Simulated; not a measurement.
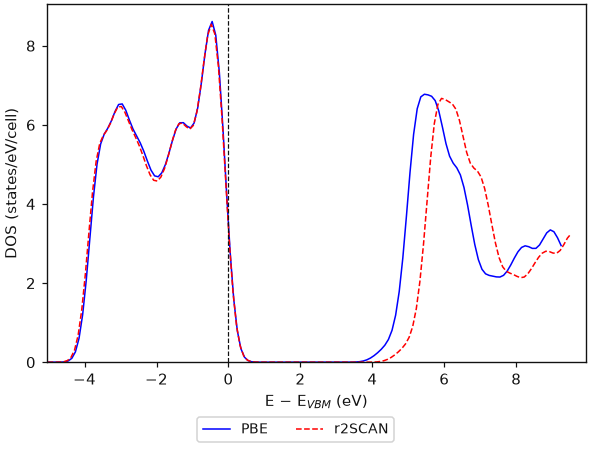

Total densities of states of ZrO2, space group I4_1/amd (No. 141), 6 atoms in the primitive cell (a = 4.015 Å, c = 10.692 Å (tetragonal axes)), by two methods on the same cell. The DOS curves are built from the levels of the k mesh with Gaussians 0.55 eV wide, which also blur the band edges; ripples of that width can come from the mesh. Each is counted from its own valence-band top.

Q: How do the methods compare?

A: PBE gives a gap of 3.94 eV and r2SCAN gives a gap of 4.49 eV.

Settings. PBE: built-in PAW, no spin polarisation, no spin-orbit coupling, 9×9×9 k mesh, 420 eV cutoff, Fermi-Dirac smearing of 0.05 eV. r2SCAN: built-in PAW, no spin polarisation, no spin-orbit coupling, 9×9×9 k mesh, 500 eV cutoff, Fermi-Dirac smearing of 0.05 eV.

Gaps are the smallest over all k points computed. LDA, GGA and most meta-GGA functionals understate gaps. The usual form of ZrO2 is monoclinic. r2SCAN: the PAW data sets were made with another functional.

Wall-clock times with 6 atoms in the input: PBE band structure, 15 s; r2SCAN band structure, 27 s. They ran on 2 threads of Intel Xeon at 2.7 GHz. The times give a sense of scale, and aren't a controlled comparison. The hosts were shared, so the times are rough. The program was a development build.
